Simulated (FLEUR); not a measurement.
System: Mg, space group P6_3/mmc (No. 194).

Structure:
```xyz
2
Lattice="3.2093 0.0000 0.0000 -1.6046 2.7793 0.0000 0.0000 0.0000 5.2103" Properties=species:S:1:pos:R:3 pbc="T T T"
Mg    1.6047    0.9264    3.9077
Mg    0.0000    1.8529    1.3026
```

Computed with FLEUR MaX-R8.1 (later development tree): all-electron LAPW DFT, no spin polarisation; energies at scaled volumes of the given cell, shape and fractions fixed, counted from the fit's minimum, third-order Birch-Murnaghan fit. Level: PBE.

```json
{"setting": "k mesh", "value": "10×10×5"}
{"setting": "occupations", "value": "Fermi–Dirac"}
{"setting": "smearing width", "value": "0.05 eV"}
{"setting": "potentials", "value": "all electron"}
{"setting": "program settings", "value": "basis FLAPW, kmax 4.1 1/bohr"}
```

Predict the energy against volume. The volume takes the values 21.84, 22.31, 23.24, 24.17, 24.63 Å³/atom.

A third-order Birch–Murnaghan fit gives V0 = 22.98 Å³/atom, B0 = 35.5 GPa and B′ = 4.1. The energy is 6.83 meV/atom at volume 21.84 Å³/atom and 11.63 meV/atom at 24.63 Å³/atom; the lowest computed point is at volume 23.24 Å³/atom (0.30 meV/atom).

```csv
volume (Å³/atom),energy (meV/atom)
21.84,6.83
22.31,2.31
23.24,0.30
24.17,6.19
24.63,11.63
```

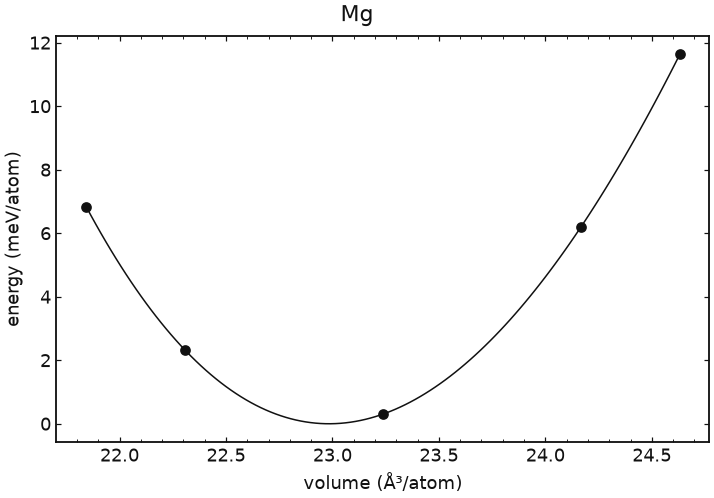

Note: the atomic fractions, and in a volume scan the shape, are frozen while scaling, which makes layered, chain and framework solids too stiff.
